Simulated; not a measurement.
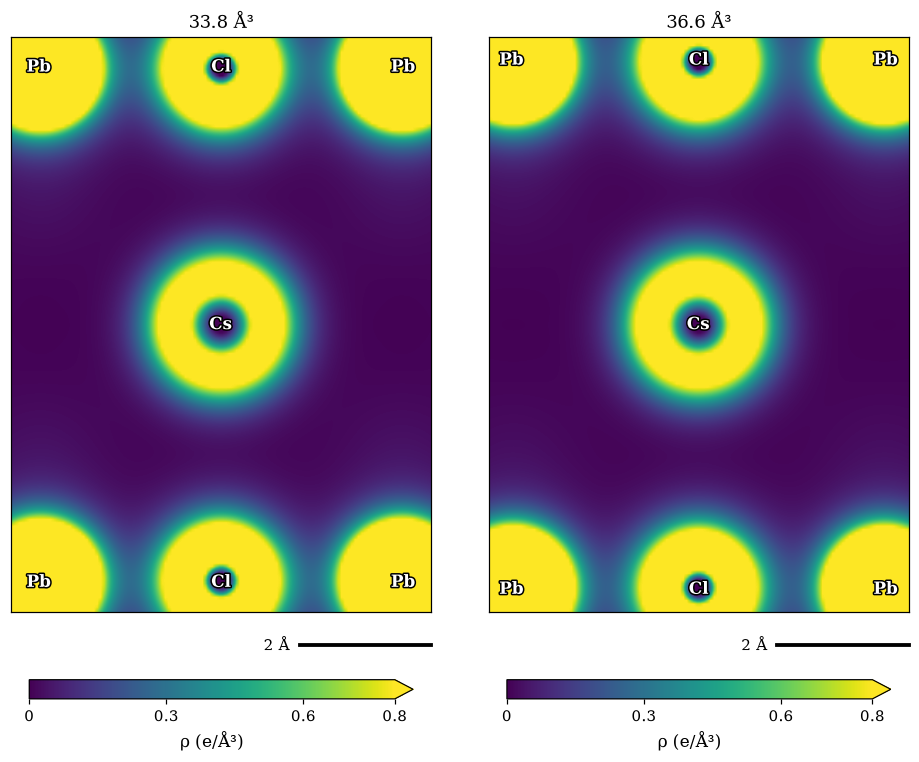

CsPbCl₃. The valence pseudo-density of cells scaled evenly to different volumes (given per atom above each panel), on the (101̄) plane of each (indices in the axes of the cell below), at one length scale and on one colour scale.

Theory: Kohn-Sham DFT of a periodic cell, PBE, built-in PAW.

Core electrons are frozen (PAW), and the valence fields are smoothed inside the atomic spheres.

The largest cell:

```cif
data_structure
_symmetry_space_group_name_H-M 'P 1'
_symmetry_Int_Tables_number 1
_cell_length_a 5.6788
_cell_length_b 5.6788
_cell_length_c 5.6788
_cell_angle_alpha 90.000
_cell_angle_beta 90.000
_cell_angle_gamma 90.000
_cell_volume 183.13
loop_
_atom_site_label
_atom_site_type_symbol
_atom_site_fract_x
_atom_site_fract_y
_atom_site_fract_z
_atom_site_occupancy
Pb1 Pb 0.50000 0.50000 0.50000 1
Cs1 Cs 0.00000 0.00000 0.00000 1
Cl1 Cl 0.50000 0.00000 0.50000 1
Cl2 Cl 0.00000 0.50000 0.50000 1
Cl3 Cl 0.50000 0.50000 0.00000 1
```

| volume (Å³/atom) | Pb–Cl contact in the plane (Å) | ρ at its midpoint (e/Å³) | pressure (GPa) | gap on the mesh (eV) | 
| --- | --- | --- | --- | --- |
| 33.81 | 2.765 | 0.284 | 3.0 | 2.85 | 
| 35.92 | 2.821 | ? | ? | ? | 
| 36.63 | 2.839 | 0.246 | 0.7 | 3.04 | 

**Estimate the missing row, and compare with the calculation.**

Over the known rows ln ρ falls by 1.94 per Å of Pb–Cl distance (the line through the two), which gives 0.255 e/Å³ at 2.821 Å; the calculation gives 0.255 e/Å³. For the pressure, a straight line in volume between the neighbouring rows gives 1.3 GPa; the calculation gives 1.2. For the gap on the mesh, a straight line in volume between the neighbouring rows gives 2.99 eV; the calculation gives 3.00.

Run times: 3 timed runs behind this (PBE single point; inputs of 5 atoms) took 2.5 to 2.6 s of wall time each, on 2 threads of Arm Neoverse V1. Launch command: `dft run input.yaml --threads 2 --pin off --max-ram 5120MiB --backend cpu --events-out ev --progress --plain --runs-dir out`. The hosts were shared with other jobs. The program was a development build.
